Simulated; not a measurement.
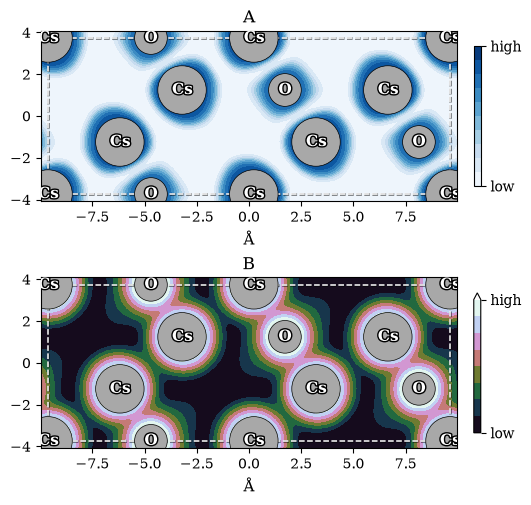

Cs2O: 2 fields on the (110) plane of the conventional cell, with unlabelled colour scales. Grey discs cover the atomic cores.

Space group R-3m.

The calculation used an electronic-structure code, Kohn-Sham DFT of a periodic cell, PBE, built-in PAW.

### The panels show electron localisation function and valence pseudo-density in some order. Assign them.

Panel A: electron localisation function. Panel B: valence pseudo-density. From the grid: Cs–O (2.90 Å): ρ at the midpoint is about 0.18 e/Å³; the ELF is about 0.15 at the midpoint; an ionic contact with no shared pair.

Cost: the PBE single point behind this (3 atoms in its input) took 3 s (wall time) on 2 threads of Intel Xeon at 2.7 GHz, with a peak memory of 0.42 GiB. The host was shared, and the program was a development build.
